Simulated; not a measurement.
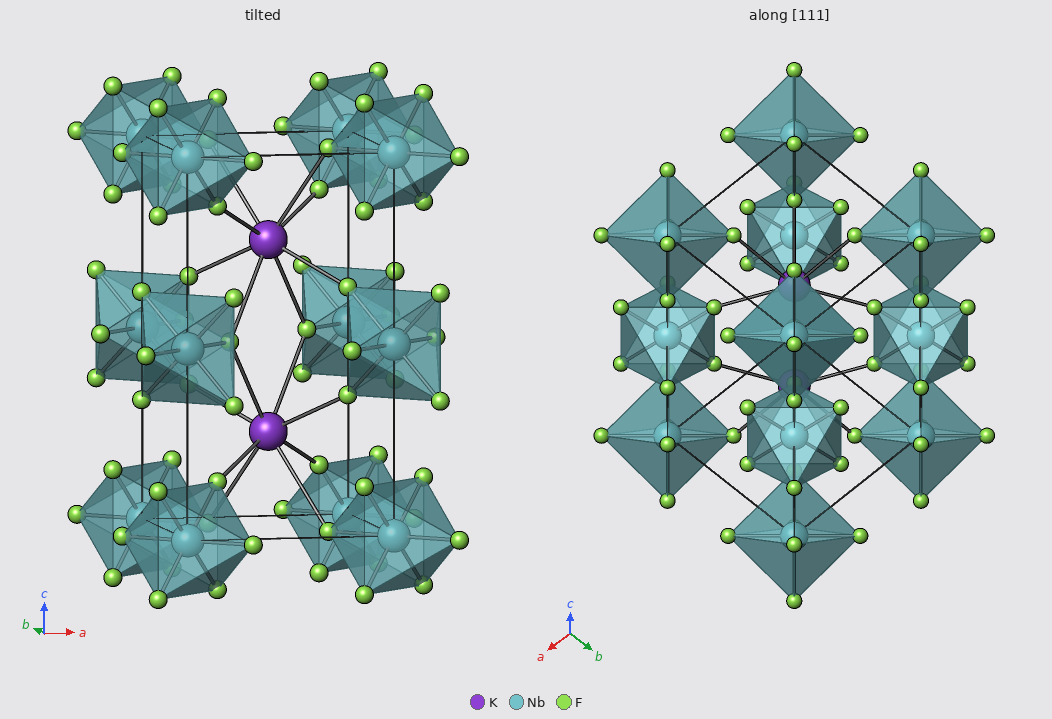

Polyhedral representation of a periodic structure, projected slightly off an axis and along [111]. The frame is the conventional unit cell; atoms at its boundary are shown with their periodic copies. A few atoms beyond the faces are included. Cell: a = 5.265 Å, b = 5.265 Å, c = 9.620 Å, α = 90.00°, β = 90.00°, γ = 90.00°.

Characterise what is shown.

- The structure is one of KNbF6.
- Space group P4_2/mcm (No. 132), lattice primitive tetragonal.
- With Z = 2, the cell contains 2 K, 2 Nb, 12 F.
- The polyhedra are NbF6 octahedra; they share no atoms with one another.
- K is surrounded by eight F at about 2.6 to 3.0 Å. About every Nb there are six F in an octahedral arrangement at about 1.9 Å. F takes two kinds of site: 8o with one K and one Nb in a bent arrangement (about 2.6 Å to K, 1.9 Å to Nb); 4j with two K and one Nb (about 3.0 Å to K, 1.9 Å to Nb).
- With all bonds counted the structure is a three-dimensional framework. Leaving out the bonds to K, what remains is separate NbF6 groups.

The cell started as a structure listed in the Materials Project. Earlier steps of the study may have refined or changed the cell and positions. It was the input of a calculation with the program.

Time and hardware: the run behind this (16 atoms in its input) needed 50 s of wall time on one thread of Arm Neoverse V1. The command was `dft run input.yaml --threads 1 --pin off --max-ram 2560MiB --backend cpu --events-out ev --progress --plain --runs-dir out`. The host was shared, and the program was a development build.
